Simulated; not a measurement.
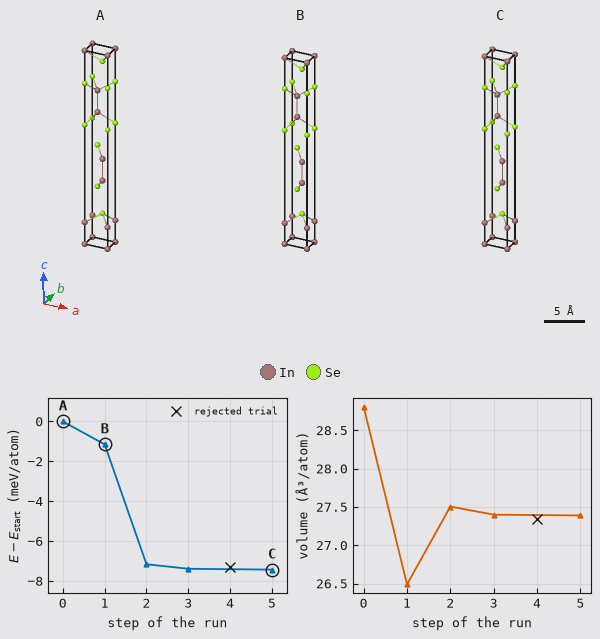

Frames of a relaxation of crystalline InSe (set up in R3m), marked on the history of the run. Style: ball-and-stick. Shown: the conventional cell (3 times the calculation's cell), slightly off an axis. Lengths and directions refer to the drawn axes.

These are results of an electronic-structure code, DFT PBEsol+D3(BJ), scalar-relativistic, plane waves, PAW, not measurements. Set-up: plane-wave cutoff 420 eV; k-point mesh 12 × 12 × 12; occupations gaussian; smearing width 0.01 eV; no spin polarisation; cell and atoms relaxed; force threshold 0.005 eV/Å; at most 80 steps.

What happens along the run?

The run was cut off at its time limit before the relaxation converged, so the last structure is only a point on the way. Over 4 accepted moves (5 points after the start) the energy falls by 7.4 meV per atom. Largest force component: 0.14 eV/Å at the start, 0.0066 eV/Å at the end. Pressure: −1.41 GPa at the start and 0.00 GPa at the end. The line search rejected the trial step at point 4 of the run, counted from 0. The largest moves relative to the cell, 0.067 Å, are those of Se atoms. Largest moves by element: Se 0.067 Å, In 0.016 Å. The drawn cell changes as follows: a = b 4.000 → 3.959 Å (−1.0 %), c 24.950 → 24.214 Å (−2.9 %); the volume changes by −4.9 %. Some distances before and after: In–In 2.799 → 2.748 Å, In–Se 2.638 → 2.624 Å. The space group stays R3m (No. 160). Cost: 12 min on 1 thread of Intel(R) Xeon(R) Processor @ 2.50GHz (Skylake/Cascade Lake), on a shared host, peak memory 0.83 GiB. From step 0 to 1: Se atoms move most (0.10 Å), volume −8.1 %, energy −1.1 meV per atom. From step 1 to 5: Se atoms move most (0.04 Å), volume +3.4 %, energy −6.3 meV per atom.
